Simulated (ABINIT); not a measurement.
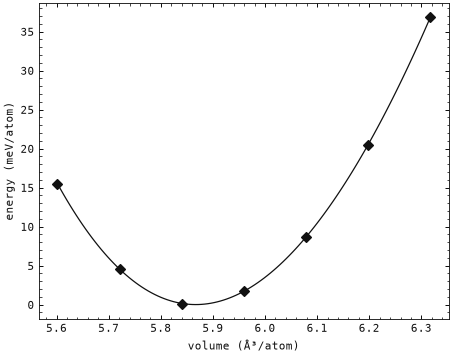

Plotted: energy against volume.

Method: plane-wave DFT, no spin polarisation; energies at scaled volumes of the given cell, shape and fractions fixed, counted from the fit's minimum, third-order Birch-Murnaghan fit (ABINIT 10.8.3). Level: PW91 with D4.

### For which of these solids was it computed?
A. Bi, Im-3m (No. 229)
B. BN, F-43m (No. 216)
C. Rh, Fm-3m (No. 225)

B, BN: energy from 0.12 meV/atom to 36.80 meV/atom, V0 5.867 Å³/atom, B0 384 GPa. The others give: Rh, energy from 0.45 meV/atom to 54.70 meV/atom, V0 13.72 Å³/atom, B0 287 GPa; Bi, energy from 0.09 meV/atom to 33.52 meV/atom, V0 30.43 Å³/atom, B0 61.9 GPa.

For BN, limits of the calculation: pressures at fixed basis lie under the slope of the energies.

For Bi, limits of the calculation: pressures at fixed basis lie under the slope of the energies; spin-orbit coupling left out, heavy elements.

For Rh, limits of the calculation: pressures at fixed basis lie under the slope of the energies.

Run times: 3 timed runs behind this (PW91+D4 equation of state) took 2 to 2.5 min of wall time each, on one thread of Arm Neoverse V1. The hosts were shared, so the times are rough.
